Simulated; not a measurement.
# MnAu (Pm-3m): convergence with smearing width

Aim: find how far smearing width must go before the results for MnAu settle, at PBE. This setting moves, with any that are tied to it; all else stays.

Everything below comes from runs of the program. Logs are shortened: lines on timing, memory, paths and dates and some standing lists are left out, and cuts for length are marked.

### Step 1. The crystal as given

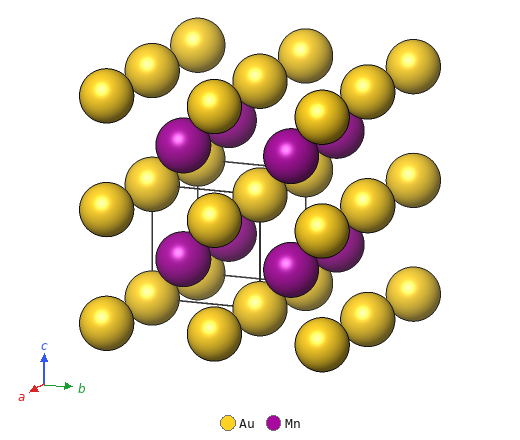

The structure, seen slightly off an axis (gold amber, manganese purple).

The cell comes from a database or a generator and needn't be the stable form of this composition.

### Step 2. With smearing width 0.3 eV

Input file input.yaml:

```yaml
crystal:
  lattice:
    - [3.20775807, 0.0, 0.0]
    - [0.0, 3.20775807, 0.0]
    - [0.0, 0.0, 3.20775807]
  atoms:
    - { symbol: Au, position: [0.0, 0.0, 0.0] }
    - { symbol: Mn, position: [0.5, 0.5, 0.5], spin: 4.0 }
hamiltonian:
  xc: pbe
  pseudopotentials: { kind: nc }
magnetization:
  spin_polarized: true
kpoints:
  mp_grid: { grid: [7, 7, 7] }
scf:
  occupations: { method: methfessel_paxton, width: 0.3 }
output:
  forces: true
  stress: true
  eigenvalues: true
```

Potentials or basis: NC.

Run with:

```console
> dft run input.yaml --threads 2 --pin off --max-ram 5632MiB --backend cpu --events-out ev --progress --plain --runs-dir out
```

The program printed:

```text
Warning: RAYON_NUM_THREADS=2 ignored (pool sized by the plan → 2); use --threads N
Engine: dft, x86_64-unknown-linux-gnu
Pseudopotentials: kind: nc
Pseudopotential: Au, nc, valence charge 19, recommended cutoff 1034.032677 eV (normal), Au.nc.paw
Pseudopotential: Mn, nc, valence charge 15, recommended cutoff 1306.14654 eV (normal), Mn.nc.paw
Functional definition: PBE
  parameter kappa = 0.804
  parameter beta = 0.06672455060314922
  exchange = pbe_x(kappa = kappa, mu = beta*pi^2/3)
  correlation = pbe_c(beta = beta)
Crystal: 2 atoms, lattice volume = 33.007 Å³
Basis set: ecut = 1306.14654 eV, 3575 PW (Γ), exchange–correlation on 80×80×80 points (8 copies of the dense FFT grid, shifted against one another)
Bands: 23, of which v1, the nominal top of the filled ones, is band 17 counted from 1 (16 counted from 0)
Symmetry: 48 space group operations
Space group: Pm-3m (ITA 221), of the structure as read, at distance tolerance 3.2e-5 Å
Magnetic group: BNS 221.92 (UNI 1594), of the structure as read, at distance tolerance 3.2e-5 Å
k-points: 20 of 343
Non-local potential: Au, projectors of the file, l = 0: 2, l = 1: 2, l = 2: 2, l = 3: 1
Non-local potential: Mn, projectors of the file, l = 0: 2, l = 1: 2, l = 2: 2
Initial density: superposition of atomic densities (chi_scale 0.1, normalization cell, long waves kept (reshape's long-wave potential 0.00 eV rms))
Starting moments: Σ|m| = 4 μB on 1 of 2 sites
Initial wavefunctions: pseudopotential atomic-orbital guess
Functional: x = pbe(κ = 0.804, μ = 0.2195149727645171), c = pbe(β = 0.06672455060314922)
SCF iter   1: F=—  HF=-7109.462527 eV  |F-HF|=—  |Δ(HF+E_count)|=         —  Δρ=5.60e-1 (↑2.41e-1 ↓5.60e-1)  dr2=2.63e2  dr2_m=1.40e1  M=0.518 μB ∫|m|=0.545 μB  β_m=0.30  ethr=3.10e-3  ⟨swp⟩=6.8  Hψ=4249  notcnv=0
preconditioner: auto → none  [metal: Δε(μ)=0.001 eV  Ē_g=8.868 eV  σ=0.300 eV  W_gap=0.00  n_scr=6 (ndim 8)  ℏωp=27.4 eV  f_vac=0.000  D(μ)=3.12/eV (n_scr^D=32)  sad-step TF]
SCF iter   2: F=—  HF=-7092.054585 eV  |F-HF|=—  |Δ(HF+E_count)|=    1.74e1  S|Δr|=    0.00e0  Δρ=1.80e-1 (↑1.80e-1 ↓1.07e-1)  dr2=1.84e1  dr2_m=1.08e0  M=2.761 μB ∫|m|=2.813 μB  β_m=1.00  ethr=3.10e-3  ⟨swp⟩=4.8  Hψ=2840  notcnv=0  defer=6
spin-set hold released at iteration 2 (site moments show no strong build): the magnetisation degrees of freedom join the quasi-Newton model from the next iteration; the mixer history was kept
SCF iter   3: F=—  HF=-7089.629422 eV  |F-HF|=—  |Δ(HF+E_count)|=    2.43e0  S|Δr|=    0.00e0  Δρ=9.58e-2 (↑3.75e-2 ↓9.58e-2)  dr2=1.77e0  dr2_m=1.04e0  M=3.647 μB ∫|m|=3.737 μB  β_m=0.30  ethr=3.10e-3  ⟨swp⟩=2.6  Hψ=2167  notcnv=0  defer=23
SCF iter   4: F=—  HF=-7089.559710 eV  |F-HF|=—  |Δ(HF+E_count)|=   6.97e-2  S|Δr|=    0.00e0  Δρ=7.11e-2 (↑3.53e-2 ↓7.11e-2)  dr2=6.98e-1  dr2_m=7.48e-1  M=3.763 μB ∫|m|=3.858 μB  β_m=0.47  ethr=3.10e-3  ⟨swp⟩=1.6  Hψ=1254  notcnv=0  defer=11
SCF iter   5: F=—  HF=-7089.702329 eV  |F-HF|=—  |Δ(HF+E_count)|=   1.43e-1  S|Δr|=    0.00e0  Δρ=2.47e-2 (↑1.64e-2 ↓2.47e-2)  dr2=5.42e-2  dr2_m=1.21e-1  M=4.120 μB ∫|m|=4.209 μB  β_m=0.70  ethr=2.05e-3  ⟨swp⟩=2.1  Hψ=1165  notcnv=0  defer=11
SCF iter   6: F=—  HF=-7089.743522 eV  |F-HF|=—  |Δ(HF+E_count)|=   4.12e-2  S|Δr|=    0.00e0  Δρ=1.51e-2 (↑1.11e-2 ↓1.51e-2)  dr2=6.29e-3  dr2_m=5.15e-2  M=4.313 μB ∫|m|=4.428 μB  β_m=0.69  ethr=1.59e-4  ⟨swp⟩=2.0  Hψ=1875  notcnv=0  defer=13
SCF iter   7: F=—  HF=-7089.757095 eV  |F-HF|=—  |Δ(HF+E_count)|=   1.36e-2  S|Δr|=    0.00e0  Δρ=2.37e-3 (↑2.37e-3 ↓1.84e-3)  dr2=1.59e-3  dr2_m=9.62e-4  M=4.280 μB ∫|m|=4.388 μB  β_m=0.60  ethr=1.85e-5  ⟨swp⟩=2.4  Hψ=1538  notcnv=0  defer=13
SCF iter   8: F=—  HF=-7089.756780 eV  |F-HF|=—  |Δ(HF+E_count)|=   3.15e-4  S|Δr|=    0.00e0  Δρ=3.33e-4 (↑3.33e-4 ↓2.96e-4)  dr2=3.79e-5  dr2_m=1.49e-5  M=4.275 μB ∫|m|=4.383 μB  β_m=0.80  ethr=4.68e-6  ⟨swp⟩=2.4  Hψ=1466  notcnv=0  defer=13
SCF iter   9: F=—  HF=-7089.756770 eV  |F-HF|=—  |Δ(HF+E_count)|=   9.15e-6  S|Δr|=    0.00e0  Δρ=1.51e-4 (↑1.40e-4 ↓1.51e-4)  dr2=1.65e-6  dr2_m=6.01e-6  M=4.275 μB ∫|m|=4.384 μB  β_m=0.77  ethr=1.11e-7  ⟨swp⟩=2.1  Hψ=1547  notcnv=0  defer=13
SCF iter  10: F=—  HF=-7089.756772 eV  |F-HF|=—  |Δ(HF+E_count)|=   1.87e-6  S|Δr|=    0.00e0  Δρ=3.75e-5 (↑2.12e-5 ↓3.75e-5)  dr2=9.79e-7  dr2_m=1.08e-7  M=4.275 μB ∫|m|=4.384 μB  β_m=0.71  ethr=4.85e-9  ⟨swp⟩=2.0  Hψ=1407  notcnv=0  defer=13
SCF iter  11: F=—  HF=-7089.756772 eV  |F-HF|=—  |Δ(HF+E_count)|=   6.18e-8  S|Δr|=    0.00e0  Δρ=2.74e-5 (↑1.17e-5 ↓2.74e-5)  dr2=3.93e-7  dr2_m=5.79e-8  M=4.275 μB ∫|m|=4.384 μB  β_m=0.62  ethr=2.88e-9  ⟨swp⟩=2.2  Hψ=1283  notcnv=0  defer=13
SCF iter  12: F=—  HF=-7089.756772 eV  |F-HF|=—  |Δ(HF+E_count)|=   3.12e-8  S|Δr|=    0.00e0  Δρ=1.26e-5 (↑6.70e-6 ↓1.26e-5)  dr2=1.09e-7  dr2_m=9.31e-9  M=4.275 μB ∫|m|=4.384 μB  β_m=0.76  ethr=1.15e-9  ⟨swp⟩=1.1  Hψ=910  notcnv=0  defer=13
SCF iter  13: F=-7089.756772 eV  HF=-7089.756772 eV  |F-HF|=3.16e-9  |Δ(HF+E_count)|=   1.44e-8  S|Δr|=    0.00e0  Δρ=2.61e-6 (↑1.40e-6 ↓2.61e-6)  dr2=3.75e-9  dr2_m=7.21e-10  M=4.275 μB ∫|m|=4.384 μB  ethr=2.94e-10  ⟨swp⟩=8.9  Hψ=4369  notcnv=0
SCF 1 converged in 13 iterations: F = -7089.756772 eV  dr2 = 3.75e-9
this state was not tested for a lower state beside it, because cold or Methfessel-Paxton smearing, or corrected tetrahedra, fill the levels in a way that the test cannot read (fill_not_monotonic; see scf.lower_state_search)
SCF converged after 13 iterations
Magnetization: 4.2751 μB (19.1376 up, 14.8624 down)
Absolute magnetization: 4.3844 μB (∫|ρ↑−ρ↓|)
Spin contamination: 0.0997 ħ² per cell (⟨S²⟩ above its minimum at these occupations)
Per-site moments (μB) at R_I (Å): [(0.13290720108507317, 1.1459249908484985), (4.021192136147164, 1.1459249908484985)]
Free energy (F): -7089.756772 eV
Harris-Foulkes:  -7089.756772 eV  (|F-HF|=3.16e-9)
Internal energy: -7089.767398 eV  (E = F + TS)
E sigma→0 (E₀):  -7089.759429 eV
Entropy (-TS):   0.010626 eV (5.313 meV/atom)
Fermi energy:    17.518811 eV
--- Per-component energies (eV) ---
  E_band       = -480.519703
  E_kinetic    = 2471.093957
  E_local      = -4847.400788  (includes V_loc(G=0)·N_el)
  E_nonlocal   = -128.887906
  E_hartree    = 1495.233224
  E_xc         = -1321.998512
  E_vxc        = -965.790610  (∫ρ·V_xc dr)
  E_ewald      = -4757.807373
  E_smearing   = 0.010626  (= −TS)
  E_closure    = 0.000000  (closes the sum)
  Σ components = -7089.756772   (vs F -7089.756772, Δ=0.00e0)
--- Forces (eV/Å), atoms counted from 1 ---
  atom   1  Au     0.00000000    -0.00000000    -0.00000000
  atom   2  Mn     0.00000000     0.00000000    -0.00000000
  max |Σ_I F_I| component: 2.44e-28 eV/Å
--- Stress (GPa, compression-positive) ---
        1.599848      -0.000000       0.000000
        0.000000       1.599848       0.000000
        0.000000       0.000000       1.599848
  P = ⅓ Tr σ = 1.5998 GPa (15.998 kbar)
--- Band table (eV; the first three rows and the last of 40) ---
  k-point 0 ↑: bands = ["-88.5199", "-63.8140", "-39.8669", "-39.8669", "-39.8669", "-32.6819", "-32.6819", "-32.6819", "8.2392", "11.1935", "11.1935", "13.1278", "13.1278", "13.1278", "15.0078", "15.0078", "15.8941", "15.8941", "15.8941", "23.6766", "23.6766", "23.6766", "28.9980"]
  k-point 1 ↑: bands = ["-88.5198", "-63.8137", "-39.8726", "-39.8663", "-39.8663", "-32.6867", "-32.6817", "-32.6817", "8.5899", "11.3180", "11.3824", "13.0843", "13.0843", "13.2158", "14.8570", "15.0655", "15.6185", "15.6185", "15.7866", "21.7273", "24.4031", "24.4031", "29.6098"]
  k-point 2 ↑: bands = ["-88.5195", "-63.8131", "-39.8855", "-39.8651", "-39.8651", "-32.6975", "-32.6815", "-32.6815", "9.5396", "11.6467", "11.8584", "12.9881", "12.9881", "13.4460", "14.4673", "15.0949", "15.0949", "15.1940", "15.5127", "18.7541", "26.2512", "26.2512", "29.6834"]
  k-point 19 ↓: bands = ["-88.4112", "-60.0458", "-39.7692", "-39.7690", "-39.7690", "-28.6986", "-28.6986", "-28.6983", "11.8225", "11.9236", "11.9236", "14.2668", "14.2668", "15.6751", "16.6149", "16.6149", "19.5993", "19.5993", "21.0227", "22.7273", "23.7669", "23.7669", "24.9100"]
```

It took 9.8 s on 2 threads of Intel Xeon at 2.50GHz (Skylake/Cascade Lake), shared host; peak memory 0.41 GiB.

Results:

```yaml
Free_energy: -7089.7568 eV
Pressure: 1.6 GPa
Band_gap_on_the_k_mesh: none (metal or under the smearing width)
Net_moment: 4.28 μB per cell
Absolute_moment: 4.38 μB per cell
Site_moments: Au +0.13; Mn +4.02 μB
```

### Step 3. With smearing width 0.2 eV

Changes to input.yaml since step 2:

```diff
@@ -16,3 +16,3 @@
 scf:
-  occupations: { method: methfessel_paxton, width: 0.3 }
+  occupations: { method: methfessel_paxton, width: 0.2 }
 output:
```

Potentials or basis: NC.

Run with:

```console
> dft run input.yaml --threads 2 --pin off --max-ram 5632MiB --backend cpu --events-out ev --progress --plain --runs-dir out
```

Run time: 9.6 s. Hardware: 2 threads of Intel Xeon at 2.50GHz (Skylake/Cascade Lake), shared host; peak memory 0.41 GiB.

Results:

- Free energy: -7089.7600 eV
- Pressure: 1.8 GPa
- Band gap on the k mesh: none (metal or under the smearing width)
- Net moment: 4.31 μB per cell
- Absolute moment: 4.41 μB per cell
- Site moments: Au +0.14; Mn +4.04 μB

### Step 4. With smearing width 0.15 eV

Changes to input.yaml since step 3:

```diff
@@ -16,3 +16,3 @@
 scf:
-  occupations: { method: methfessel_paxton, width: 0.2 }
+  occupations: { method: methfessel_paxton, width: 0.15 }
 output:
```

Run with:

```console
> dft run input.yaml --threads 2 --pin off --max-ram 5632MiB --backend cpu --events-out ev --progress --plain --runs-dir out
```

Run time: 11 s. Hardware: 2 threads of Intel Xeon at 2.50GHz (Skylake/Cascade Lake), shared host; peak memory 0.42 GiB.

What came out:

```
Free energy            : -7089.7609 eV
Pressure               : 2.0 GPa
Band gap on the k mesh : none (metal or under the smearing width)
Net moment             : 4.32 μB per cell
Absolute moment        : 4.42 μB per cell
Site moments           : Au +0.14; Mn +4.05 μB
```

### Step 5. With smearing width 0.1 eV

Changes to input.yaml since step 4:

```diff
@@ -16,3 +16,3 @@
 scf:
-  occupations: { method: methfessel_paxton, width: 0.15 }
+  occupations: { method: methfessel_paxton, width: 0.1 }
 output:
```

Run with:

```console
> dft run input.yaml --threads 2 --pin off --max-ram 5632MiB --backend cpu --events-out ev --progress --plain --runs-dir out
```

Wall time 12 s (2 threads of Intel Xeon at 2.50GHz (Skylake/Cascade Lake), shared host); peak memory 0.42 GiB.

What came out:

| Item | Value |
| --- | --- |
| Free energy | -7089.7614 eV |
| Pressure | 2.1 GPa |
| Band gap on the k mesh | none (metal or under the smearing width) |
| Net moment | 4.33 μB per cell |
| Absolute moment | 4.43 μB per cell |
| Site moments | Au +0.15; Mn +4.05 μB |

### Step 6. With smearing width 0.05 eV

Changes to input.yaml since step 5:

```diff
@@ -16,3 +16,3 @@
 scf:
-  occupations: { method: methfessel_paxton, width: 0.1 }
+  occupations: { method: methfessel_paxton, width: 0.05 }
 output:
```

Potentials or basis: NC.

Run with:

```console
> dft run input.yaml --threads 2 --pin off --max-ram 5632MiB --backend cpu --events-out ev --progress --plain --runs-dir out
```

It took 11 s on 2 threads of Intel Xeon at 2.50GHz (Skylake/Cascade Lake), shared host; peak memory 0.41 GiB.

It converged, with:

| Item | Value |
| --- | --- |
| Free energy | -7089.7617 eV |
| Pressure | 2.1 GPa |
| Band gap on the k mesh | none (metal or under the smearing width) |
| Net moment | 4.33 μB per cell |
| Absolute moment | 4.43 μB per cell |
| Site moments | Au +0.15; Mn +4.06 μB |

### Step 7. With smearing width 0.025 eV

Changes to input.yaml since step 6:

```diff
@@ -16,3 +16,3 @@
 scf:
-  occupations: { method: methfessel_paxton, width: 0.05 }
+  occupations: { method: methfessel_paxton, width: 0.025 }
 output:
```

Run with:

```console
> dft run input.yaml --threads 2 --pin off --max-ram 5632MiB --backend cpu --events-out ev --progress --plain --runs-dir out
```

It took 13 s on 2 threads of Intel Xeon at 2.50GHz (Skylake/Cascade Lake), shared host; peak memory 0.41 GiB.

The run converged. Its results:

```
Free energy            : -7089.7617 eV
Pressure               : 2.1 GPa
Band gap on the k mesh : none (metal or under the smearing width)
Net moment             : 4.33 μB per cell
Absolute moment        : 4.43 μB per cell
Site moments           : Au +0.14; Mn +4.05 μB
```

### Step 8. With smearing width 0.01 eV

Changes to input.yaml since step 7:

```diff
@@ -16,3 +16,3 @@
 scf:
-  occupations: { method: methfessel_paxton, width: 0.025 }
+  occupations: { method: methfessel_paxton, width: 0.01 }
 output:
```

Run with:

```console
> dft run input.yaml --threads 2 --pin off --max-ram 5632MiB --backend cpu --events-out ev --progress --plain --runs-dir out
```

It took 13 s on 2 threads of Intel Xeon at 2.50GHz (Skylake/Cascade Lake), shared host; peak memory 0.42 GiB.

It converged, with:

* Free energy: -7089.7617 eV
* Pressure: 2.1 GPa
* Band gap on the k mesh: none (metal or under the smearing width)
* Net moment: 4.33 μB per cell
* Absolute moment: 4.43 μB per cell
* Site moments: Au +0.14; Mn +4.05 μB

### Step 9. With smearing width 0.005 eV

Changes to input.yaml since step 8:

```diff
@@ -16,3 +16,3 @@
 scf:
-  occupations: { method: methfessel_paxton, width: 0.01 }
+  occupations: { method: methfessel_paxton, width: 0.005 }
 output:
```

Potentials or basis: NC.

Run with:

```console
> dft run input.yaml --threads 2 --pin off --max-ram 5632MiB --backend cpu --events-out ev --progress --plain --runs-dir out
```

Wall time 13 s (2 threads of Intel Xeon at 2.50GHz (Skylake/Cascade Lake), shared host); peak memory 0.42 GiB.

Results (log left out):

| Item | Value |
| --- | --- |
| Free energy | -7089.7617 eV |
| Pressure | 2.1 GPa |
| Band gap on the k mesh | none (metal or under the smearing width) |
| Net moment | 4.33 μB per cell |
| Absolute moment | 4.43 μB per cell |
| Site moments | Au +0.14; Mn +4.05 μB |

### Step 10. Summary

```tsv
smearing width	energy less the tightest run, at zero smearing (meV/atom)	pressure (GPa)	absolute moment (μB)	SCF cycles	CPU time (s)	peak memory (GiB)
0.3 eV	1.14	1.60	4.38	13	17	0.41
0.2 eV	0.24	1.84	4.41	12	17	0.41
0.15 eV	0.13	1.95	4.42	13	19	0.42
0.1 eV	0.07	2.10	4.43	13	19	0.42
0.05 eV	-0.01	2.13	4.43	12	17	0.41
0.025 eV	0.00	2.11	4.43	13	21	0.41
0.01 eV	0.00	2.11	4.43	13	21	0.42
0.005 eV	0.00	2.11	4.43	13	21	0.42
```

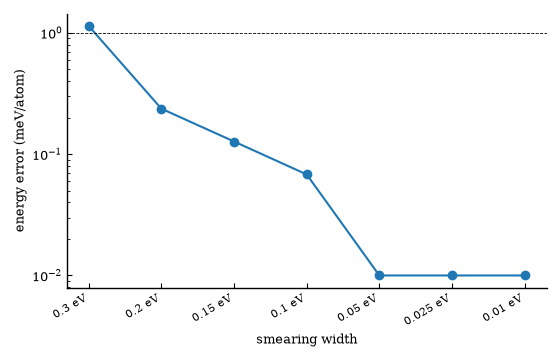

Size of the energy error against the tightest run, which is left out; errors under 0.01 meV/atom are drawn at 0.01, and the dashed line marks 1 meV/atom.

Against the tightest run, the energy stays within 1 meV/atom from 0.2 eV on; the pressure stays within 0.1 GPa from 0.1 eV on; the absolute moment stays within 0.02 μB from 0.2 eV on. Narrower smearing needs a denser k mesh, so at a fixed mesh the narrowest width isn't the most accurate. The tightest run that finished is the yardstick and may itself not be fully converged.
